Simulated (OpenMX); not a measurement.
## Energy of SiC along an even scaling of the cell

System: SiC (4 atoms in the cell).
Method: Kohn-Sham DFT of a periodic cell, LDA, OpenMX 2013 LDA set, no spin polarisation (OpenMX 3.8.5).

The 7 runs differ only in the geometry, by an even scaling of the cell at fixed fractional positions. The structure derives from an entry of the Crystallography Open Database.

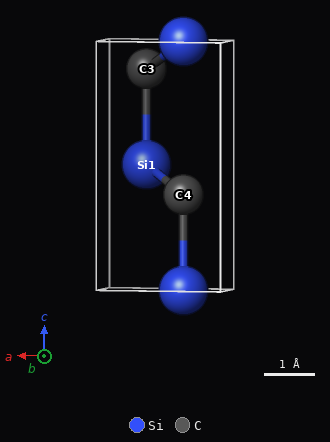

Figure 1. The structure of run 4 (ball-and-stick view of the cell of the calculation, seen at an oblique angle; atoms are numbered from 1 in the order of the input). An atom can appear more than once, as a periodic image.

**Input of run 4**
```
System.CurrrentDirectory             ./
System.Name                          SiC
DATA.PATH                            ./DFT_DATA13
level.of.stdout                      1
level.of.fileout                     1
Species.Number                       2
<Definition.of.Atomic.Species
  Si  Si7.0-s2p2d1           Si_CA13
  C   C6.0-s2p2d1            C_CA13
Definition.of.Atomic.Species>

Atoms.Number                         4
Atoms.SpeciesAndCoordinates.Unit     FRAC
<Atoms.SpeciesAndCoordinates
    1  Si    0.6666666667    0.3333333333    0.5000000000   2.000  2.000
    2  Si    0.3333333333    0.6666666667    0.0000000000   2.000  2.000
    3  C     0.6666666667    0.3333333333    0.8850000000   2.000  2.000
    4  C     0.3333333333    0.6666666667    0.3850000000   2.000  2.000
Atoms.SpeciesAndCoordinates>

Atoms.UnitVectors.Unit               Ang
<Atoms.UnitVectors
     3.0760000000    0.0000000000    0.0000000000
    -1.5380000000    2.6638941420    0.0000000000
     0.0000000000    0.0000000000    5.0480000000
Atoms.UnitVectors>

scf.XcType                           LDA
scf.SpinPolarization                 off
scf.ElectronicTemperature            580.226
scf.energycutoff                     300.0
scf.maxIter                          100
scf.EigenvalueSolver                 band
scf.Kgrid                            11 11 5
scf.Mixing.Type                      rmm-diisk
scf.Init.Mixing.Weight               0.05
scf.Min.Mixing.Weight                0.001
scf.Max.Mixing.Weight                0.3
scf.Mixing.History                   25
scf.Mixing.StartPulay                8
scf.criterion                        1.0e-8
scf.stress.tensor                    on
MD.Type                              nomd
Band.dispersion                      on
Band.Nkpath                          9
<Band.kpath
    9   0.000000  0.000000  0.000000    0.500000  0.000000  0.000000  G M
    5   0.500000  0.000000  0.000000    0.333333  0.333333  0.000000  M K
   10   0.333333  0.333333  0.000000    0.000000  0.000000  0.000000  K G
    4   0.000000  0.000000  0.000000    0.000000  0.000000  0.500000  G A
    9   0.000000  0.000000  0.500000    0.500000  0.000000  0.500000  A L
    5   0.500000  0.000000  0.500000    0.333333  0.333333  0.500000  L H
   10   0.333333  0.333333  0.500000    0.000000  0.000000  0.500000  H A
    4   0.500000  0.000000  0.500000    0.500000  0.000000  0.000000  L M
    4   0.333333  0.333333  0.000000    0.333333  0.333333  0.500000  K H
Band.kpath>
```

Command:
```bash
openmx SiC.dat -nt 1 > SiC.std
```

Run 2 has the same physical settings and fractional positions; its lattice vectors (Å) are:
```
   3.034427    0.000000    0.000000
  -1.517214    2.627891    0.000000
   0.000000    0.000000    4.979775
```

**Results, with one run withheld**

| run | volume per atom (Å³) | free energy per atom, from the lowest run given (meV) | gap on the mesh (eV) |
| --- | --- | --- | --- |
| 1 | 9.721 | 22.35 | 2.44 |
| 2 | 9.927 | ? | ? |
| 3 | 10.134 | 0.91 | 2.52 |
| 4 | 10.341 | 0.00 | 2.56 |
| 5 | 10.548 | 4.81 | 2.60 |
| 6 | 10.755 | 14.83 | 2.59 |
| 7 | 10.961 | 29.58 | 2.55 |

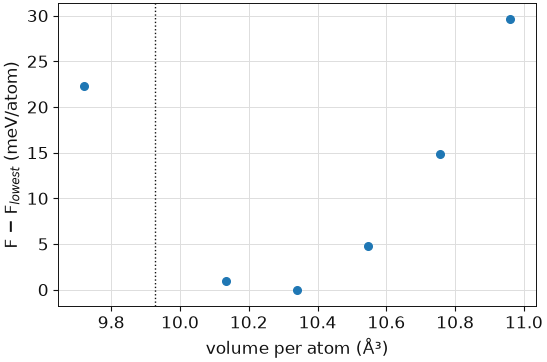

Figure 2. Free energy per atom of the runs given; the dotted line marks run 2.

What should run 2 give?

A cubic polynomial in V^(−2/3) (the Birch–Murnaghan form), fitted to the 6 runs given, misses them by at most 0.02 meV per atom. With x = V^(−2/3) − 0.20993 Å⁻², it reads F = 0.73494 − 1275.2 x + 3.6849e+05 x² − 2.2408e+05 x³ (meV per atom). At run 2 it gives 8.19 meV per atom, and the run itself gives 8.13. The fit has its minimum at 10.269 Å³ per atom, where V d²F/dV² gives 228 GPa. Cell shape and fractional positions are held, so this is the stiffness under even scaling; the relaxed bulk modulus wasn't computed. The gap on the mesh lies between 2.44 eV (run 1) and 2.60 eV (run 5); run 2 has 2.48 eV. These are gaps of this functional on this mesh, which can miss the band edges; they aren't the measured gap.

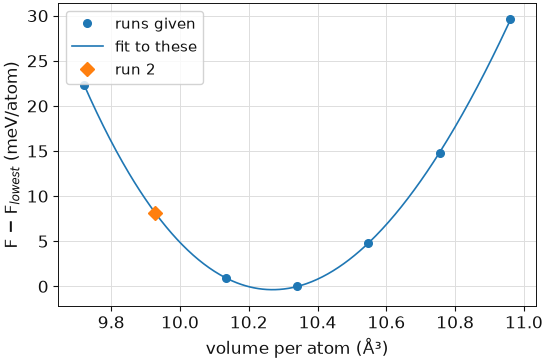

Figure 3. The fit and the withheld run.

**Some lines of the output (run 2)**
```
[...]
  Cell_Volume =    267.972594164623 (Bohr^3)
        Total energy (Hartree) at MD = 1
   kloop=0
   kloop=1
   kloop=302
```

Notes: With a small basis of atomic orbitals these values can differ much from converged plane-wave results.

Wall time of the runs with 4 atoms in the input: LDA single point (6 runs), 81 to 97 s each; LDA band structure, 1.7 min. They ran on one thread of Arm Neoverse V2. The times give a sense of scale, and aren't a controlled comparison. The hosts were shared, so the times are rough.
